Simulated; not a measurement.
# What a change does: single-point calculation on MoS$_{2}$

System: MoS$_{2}$ (R-3m, 3 atoms in the cell, total charge +0.1).
Method of the first run: DFT r2SCAN, scalar-relativistic, plane waves, PAW, no spin polarisation.

The structure derives from an entry of the Crystallography Open Database. Text and figures count atoms from 1; the logs count them from 0 in places.

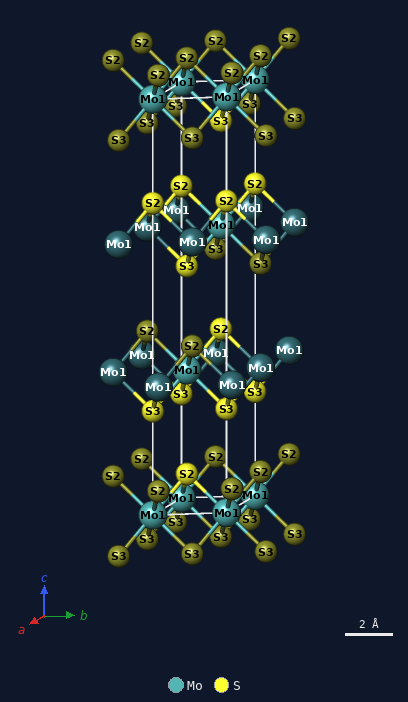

**Figure 1.** The structure as given in the input (ball-and-stick view of the cell 3 times as large as that of the calculation, set on its symmetry axes, seen slightly off an axis; neighbours outside the cell are drawn fainter; atoms are numbered from 1 in the order of the input).

## Input file, the first run
```yaml
crystal:
  lattice:
    - [1.5855, 0.9153888518, 6.1149966667]
    - [-1.5855, 0.9153888518, 6.1149966667]
    - [0.0, -1.8307777036, 6.1149966667]
  atoms:
    - { symbol: Mo, position: [0.0, 0.0, 0.0] }
    - { symbol: S, position: [0.75, 0.75, 0.75] }
    - { symbol: S, position: [0.25, 0.25, 0.25] }
total_charge: 0.1
basis:
  ecutwfc: 500
  fft_grid_basis: typed
kpoints:
  mp_grid: { grid: [12, 12, 12] }
hamiltonian:
  xc: r2scan
scf:
  occupations: { method: gaussian, width: 0.05 }
output:
  forces: true
  stress: true
  eigenvalues: true
  bader: true
  write_density: true
  volumetric_format: npy
```

Launched with:
```bash
dft run input.yaml --threads 1 --pin off --max-ram 2560MiB --backend cpu --events-out ev --progress --plain --runs-dir out
```

Hardware: 1 thread of Arm Neoverse V2, 24 GiB of memory available, shared host.

## Output, shortened to warnings, some set-up lines, iterations and results (the first run)
```
Basis set: ecut = 500 eV, 1355 PW (Γ), exchange–correlation on 192×192×192 points (64 copies of the dense FFT grid, shifted against one another)
Symmetry: 12 space group operations
k-points: 189 of 1728
Initial density: superposition of atomic densities (neutral atoms scaled as one to the charged cell's electrons: chi_scale 0, normalization atom), corrected by the library's trained network
[...]
SCF iter   1: F=—  HF=-6782.304483 eV  |F-HF|=—  |Δ(HF+E_count)|=         —  Δρ=8.25e-3  dr2=3.93e-2  dr2_τ=4.77e-2  ethr=1.77e-3  ⟨swp⟩=6.0  Hψ=17891  notcnv=0
SCF iter   2: F=—  HF=-6782.331920 eV  |F-HF|=—  |Δ(HF+E_count)|=   2.74e-2  Δρ=3.69e-3  dr2=1.17e-2  dr2_τ=2.26e-3  ethr=1.52e-4  ⟨swp⟩=2.4  Hψ=7316  notcnv=0  defer=3
SCF iter   3: F=—  HF=-6782.330724 eV  |F-HF|=—  |Δ(HF+E_count)|=   1.20e-3  Δρ=7.17e-4  dr2=2.04e-4  dr2_τ=8.98e-6  ethr=4.52e-5  ⟨swp⟩=2.8  Hψ=4475  notcnv=0  defer=3
SCF iter   4: F=—  HF=-6782.331025 eV  |F-HF|=—  |Δ(HF+E_count)|=   3.00e-4  Δρ=1.32e-4  dr2=8.79e-6  dr2_τ=1.16e-6  ethr=7.88e-7  ⟨swp⟩=2.0  Hψ=5210  notcnv=0  defer=3
SCF iter   5: F=—  HF=-6782.330974 eV  |F-HF|=—  |Δ(HF+E_count)|=   5.02e-5  Δρ=5.05e-5  dr2=1.84e-6  dr2_τ=1.43e-7  ethr=3.39e-8  ⟨swp⟩=2.6  Hψ=6399  notcnv=0  defer=3
SCF iter   6: F=—  HF=-6782.330975 eV  |F-HF|=—  |Δ(HF+E_count)|=   5.42e-7  Δρ=1.77e-5  dr2=1.64e-7  dr2_τ=3.83e-9  ethr=7.09e-9  ⟨swp⟩=2.0  Hψ=4564  notcnv=0  defer=3
SCF iter   7: F=-6782.330975 eV  HF=-6782.330975 eV  |F-HF|=9.74e-10  |Δ(HF+E_count)|=   1.30e-7  Δρ=4.77e-6  dr2=1.94e-8  dr2_τ=2.58e-10  ethr=3.86e-10  ⟨swp⟩=5.6  Hψ=13045  …
SCF 1 converged in 7 iterations: F = -6782.330975 eV  dr2 = 1.94e-8
SCF converged after 7 iterations
Free energy (F): -6782.330975 eV
Harris-Foulkes:  -6782.330975 eV  (|F-HF|=9.74e-10)
Internal energy: -6782.328950 eV  (E = F + TS)
E sigma→0 (E₀):  -6782.329962 eV
Entropy (-TS):   -0.002025 eV (-0.675 meV/atom)
Fermi energy:    11.063418 eV
--- Per-component energies (eV) ---
  E_band       = -175.899078
  E_kinetic    = 654.846663
  E_local      = -1973.451273  (includes V_loc(G=0)·N_el)
  E_nonlocal   = 198.649000
  E_hartree    = 758.818236
  E_xc         = -361.899612
  E_vxc        = -445.033809  (∫ρ·V_xc dr)
  E_paw        = -4435.910784  (= ΣΔE_a)
  E_vpaw       = -154.258424  (= ΣTr[D̂ρ^β])
  E_aug_tail   = 0.000008  (compensation charges beyond the density's cutoff)
  E_vtau       = 25.717599  (kinetic-family band-sum trace: ∫τ·v_τ [+ j·A + Jᵃ·Aᵃ] dr)
  E_ewald      = -1622.940449
  E_core_change = -0.440737  (= ΣΔE_core)
  E_smearing   = -0.002025  (= −TS)
  E_closure    = -0.000000  (closes the sum)
  E_deformation_potential = 1.714753  (in the stress; not in F)
  Σ components = -6782.330975   (vs F -6782.330975, Δ=0.00e0)
--- Forces (eV/Å), atoms counted from 1 ---
  atom   1  Mo     0.00000000     0.00000000     0.00000000
  atom   2  S     -0.00000000     0.00000000     0.78209636
  atom   3  S      0.00000000    -0.00000000    -0.78209636
  max |Σ_I F_I| component: 2.31e-18 eV/Å
--- Stress (GPa, compression-positive) ---
        6.560890       0.000000       0.000000
        0.000000       6.560890      -0.000000
        0.000000      -0.000000       8.231526
  P = ⅓ Tr σ = 7.1178 GPa (71.178 kbar)
--- Bader charges: 3 sites ---
  site symbol  charge [e]  shift [e]
     0     Mo      1.4265     0.0019
     1      S     -0.6632     0.0010
     2      S     -0.6632     0.0010
  estimated error of the sums over rays = 8.4e-4 e
```

The second run used a changed input.

## The two runs side by side

| quantity | the first run | the second run |
| --- | --- | --- |
| outcome | converged | converged |
| free energy per atom (eV) | −2260.7770 | −2260.4069 |
| energy per atom, smearing taken to zero (eV) | −2260.7767 | −2260.4065 |
| gap on the mesh (eV) | 0.00 | 0.00 |
| pressure (GPa) | 7.12 | 7.00 |
| largest force (eV/Å) | 0.782 | 0.804 |
| SCF iterations | 7 | 7 |
| irreducible k-points | 189 | 189 |
| plane waves at Γ | 1355 | 1355 |
| wall time (shared host) | 40 s | 46 s |

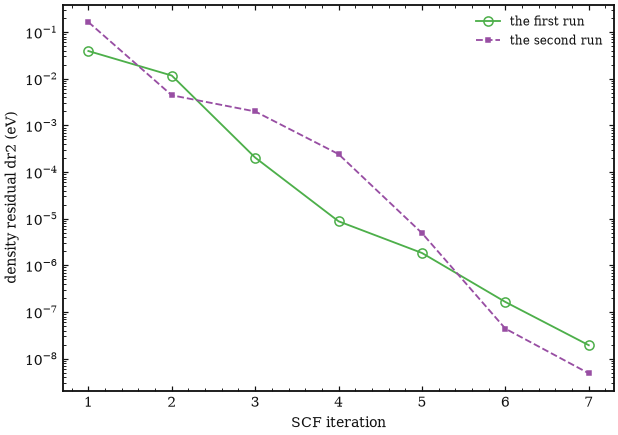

**Figure 2.** Convergence of the two runs: density residual dr2 against the SCF iteration. The first run takes 7 iterations in all, and the second run takes 7.

What was changed in the input?

The change (lines with − go, lines with + come):
```diff
-total_charge: 0.1
+  elf: true
```

The total energies belong to different systems, so their difference says nothing on which is more stable or more accurate. The largest force goes from 0.782 to 0.804 eV/Å. A charged cell is computed with a uniform neutralising background, so its energy and pressure depend on the cell and aren't those of a real crystal. The number of SCF iterations is the same.

## Output, shortened to warnings, some set-up lines, iterations and results (the second run)
```
Basis set: ecut = 500 eV, 1355 PW (Γ), exchange–correlation on 192×192×192 points (64 copies of the dense FFT grid, shifted against one another)
Symmetry: 12 space group operations
k-points: 189 of 1728
Initial density: superposition of atomic densities (neutral atoms: chi_scale 0, normalization atom), corrected by the library's trained network
[...]
SCF iter   1: F=—  HF=-6781.209221 eV  |F-HF|=—  |Δ(HF+E_count)|=         —  Δρ=1.17e-2  dr2=1.64e-1  dr2_τ=5.15e-2  ethr=1.77e-3  ⟨swp⟩=6.0  Hψ=17783  notcnv=0
SCF iter   2: F=—  HF=-6781.219798 eV  |F-HF|=—  |Δ(HF+E_count)|=   1.06e-2  Δρ=3.38e-3  dr2=4.42e-3  dr2_τ=4.26e-3  ethr=6.31e-4  ⟨swp⟩=2.9  Hψ=6822  notcnv=0  defer=3
SCF iter   3: F=—  HF=-6781.221098 eV  |F-HF|=—  |Δ(HF+E_count)|=   1.30e-3  Δρ=1.12e-3  dr2=1.99e-3  dr2_τ=3.27e-5  ethr=1.70e-5  ⟨swp⟩=2.0  Hψ=5222  notcnv=0  defer=3
SCF iter   4: F=—  HF=-6781.220905 eV  |F-HF|=—  |Δ(HF+E_count)|=   1.93e-4  Δρ=5.83e-4  dr2=2.42e-4  dr2_τ=1.18e-5  ethr=7.67e-6  ⟨swp⟩=2.0  Hψ=4502  notcnv=0  defer=3
SCF iter   5: F=—  HF=-6781.220875 eV  |F-HF|=—  |Δ(HF+E_count)|=   2.97e-5  Δρ=7.45e-5  dr2=4.91e-6  dr2_τ=7.43e-8  ethr=9.32e-7  ⟨swp⟩=2.5  Hψ=4914  notcnv=0  defer=3
SCF iter   6: F=—  HF=-6781.220824 eV  |F-HF|=—  |Δ(HF+E_count)|=   5.12e-5  Δρ=1.18e-5  dr2=4.39e-8  dr2_τ=1.42e-8  ethr=3.85e-10  ⟨swp⟩=5.1  Hψ=18502  notcnv=0
SCF iter   7: F=-6781.220824 eV  HF=-6781.220824 eV  |F-HF|=6.36e-9  |Δ(HF+E_count)|=   9.58e-8  Δρ=3.42e-6  dr2=4.84e-9  dr2_τ=1.08e-9  ethr=1.69e-10  ⟨swp⟩=3.0  Hψ=12568  …
SCF 1 converged in 7 iterations: F = -6781.220824 eV  dr2 = 4.84e-9
SCF converged after 7 iterations
Free energy (F): -6781.220824 eV
Harris-Foulkes:  -6781.220824 eV  (|F-HF|=6.36e-9)
Internal energy: -6781.218292 eV  (E = F + TS)
E sigma→0 (E₀):  -6781.219558 eV
Entropy (-TS):   -0.002532 eV (-0.844 meV/atom)
Fermi energy:    11.137697 eV
--- Per-component energies (eV) ---
  E_band       = -174.075785
  E_kinetic    = 657.150720
  E_local      = -1974.788775  (includes V_loc(G=0)·N_el)
  E_nonlocal   = 199.046590
  E_hartree    = 759.985613
  E_xc         = -363.110009
  E_vxc        = -446.757336  (∫ρ·V_xc dr)
  E_paw        = -4436.121253  (= ΣΔE_a)
  E_vpaw       = -154.510295  (= ΣTr[D̂ρ^β])
  E_aug_tail   = 0.000008  (compensation charges beyond the density's cutoff)
  E_vtau       = 25.809534  (kinetic-family band-sum trace: ∫τ·v_τ [+ j·A + Jᵃ·Aᵃ] dr)
  E_ewald      = -1622.940449
  E_core_change = -0.440737  (= ΣΔE_core)
  E_smearing   = -0.002532  (= −TS)
  E_closure    = 0.000000  (closes the sum)
  Σ components = -6781.220824   (vs F -6781.220824, Δ=0.00e0)
--- Forces (eV/Å), atoms counted from 1 ---
  atom   1  Mo     0.00000000     0.00000000     0.00000000
  atom   2  S     -0.00000000     0.00000000     0.80422521
  atom   3  S      0.00000000    -0.00000000    -0.80422521
  max |Σ_I F_I| component: 1.11e-16 eV/Å
--- Stress (GPa, compression-positive) ---
        6.428495       0.000000       0.000000
        0.000000       6.428495      -0.000000
        0.000000      -0.000000       8.131483
  P = ⅓ Tr σ = 6.9962 GPa (69.962 kbar)
--- Bader charges: 3 sites ---
  site symbol  charge [e]  shift [e]
     0     Mo      1.3970     0.0019
     1      S     -0.6985     0.0009
     2      S     -0.6985     0.0009
  estimated error of the sums over rays = 7.5e-4 e
```

For the second run: The cell is under a pressure of 7.0 GPa at this level, so it is not at its volume of zero pressure.
